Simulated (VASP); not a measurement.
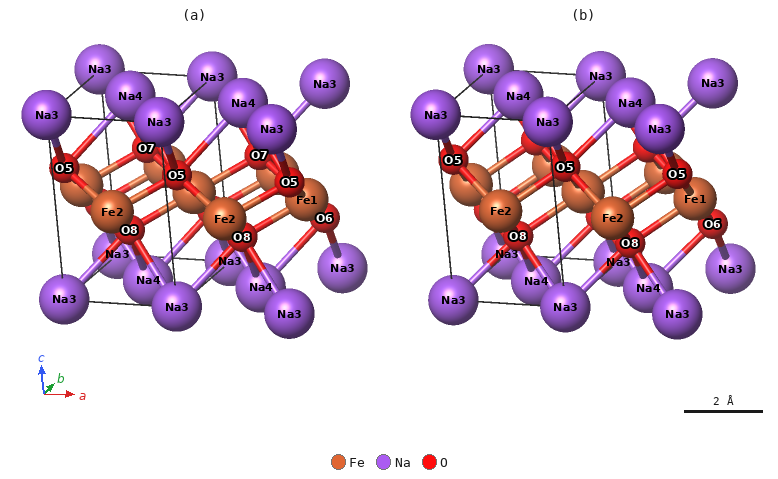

The structure of crystalline NaFeO2 (set up in P1) before (left) and after (right) a relaxation, at one scale.

The picture is a ball-and-stick view of the reduced cell, repeated 2 × 1 × 1 with one cell outlined, seen slightly off an axis. Lengths and directions refer to the drawn axes.

The run lets cell and atoms move, from a rattled start.

Level of theory: VASP 6.6.1, Kohn-Sham DFT of a periodic cell, PBEsol, DFT+U, VASP PAW PBE potentials, recommended.

The input:
```
  ALGO = Normal
  EDIFF = 1E-6
  EDIFFG = -0.02
  ENCUT = 520
  GGA = PS
  IBRION = 2
  ISIF = 3
  ISMEAR = 0
  ISPIN = 2
  ISYM = 0
  KPAR = 4
  LASPH = True
  LCHARG = False
  LDAU = True
  LDAUJ = 0 0 0
  LDAUL = 2 -1 -1
  LDAUPRINT = 1
  LDAUTYPE = 2
  LDAUU = 4 0 0
  LMAXMIX = 4
  LORBIT = 11
  LREAL = False
  LWAVE = False
  MAGMOM = 5 -5 0 0 0 0 0 0
  NELM = 150
  NSW = 70
  PREC = Accurate
  SIGMA = 0.05
```

Run as
```bash
cat potpaw_PBE.64/Fe/POTCAR potpaw_PBE.64/Na_pv/POTCAR potpaw_PBE.64/O/POTCAR > POTCAR
mpirun -np 4 vasp_std > vasp.out
```

What changed between the two?

Answer. After 14 geometry steps the energy has fallen by 148 meV per atom. The largest force component goes from 3.3 to 0.018 eV/Å. The pressure goes from 14.04 to 0.00 GPa. The atom that moves furthest relative to the cell is O5 (0.21 Å along [0 1 3]). By element the largest moves are O 0.21 Å, Na 0.03 Å, Fe 0.02 Å. The volume changes by +0.1 %, with a 3.019 → 3.002 Å (−0.5 %), b 5.229 → 5.237 Å (+0.2 %), c 5.590 → 5.615 Å (+0.5 %). Among the contacts that change: Na4–O5 2.531 → 2.364 Å, Na3–O5 2.512 → 2.364 Å, Na3–O7 2.502 → 2.362 Å, Na4–O8 2.487 → 2.370 Å. Bond angles that change, for instance: Fe1–O5–Na3 160.0° → 168.9°, Fe1–O7–Na3 161.4° → 169.0°, Fe1–O7–Na3 161.8° → 169.0°. Within 0.06 Å the space group is R-3m at the start and R-3m at the end; at a tighter tolerance it can be lower.

Timing: the PBEsol+U cell relaxation behind this (8 atoms in its input) took 2.9 h of wall time on 4 MPI ranks of Intel Xeon 6975P-C (Granite Rapids). The host was shared with other jobs.
